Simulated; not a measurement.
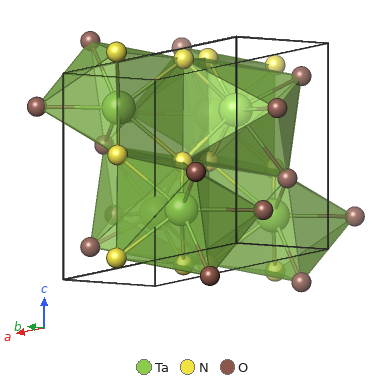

A polyhedral rendering, viewed from a general direction. Lines trace the edges of the conventional unit cell. Some atoms of the next cells are drawn as well.

TaNO, space group P2_1/c (No. 14), a = 4.95 Å, b = 5.02 Å, c = 5.17 Å, α = 90.00°, β = 99.83°, γ = 90.00°.

The numbers come from DFT, PBEsol, plane waves, PAW, using an energy cutoff of 420 eV, k-points about 0.32 Å⁻¹ apart, no spin polarisation.

> What does the calculation say: metal or gapped?

A semiconductor at this level, with a gap of 1.87 eV, indirect; the smallest direct gap is 2.12 eV.

> What is the clamped-ion dielectric constant?

ε∞ averages 8.9.

The cell started as a structure as deposited in the Crystallography Open Database. Earlier steps of the study may have refined or changed the cell and positions. The program was used for an electronic-structure calculation on it.

Time and hardware: the PBEsol phonon run behind this needed 51 s of wall time on 4 threads of AMD EPYC 9R45 (Zen 5), with a peak memory of 1.8 GiB. The host was shared, so the time is rough. The program was a development build.
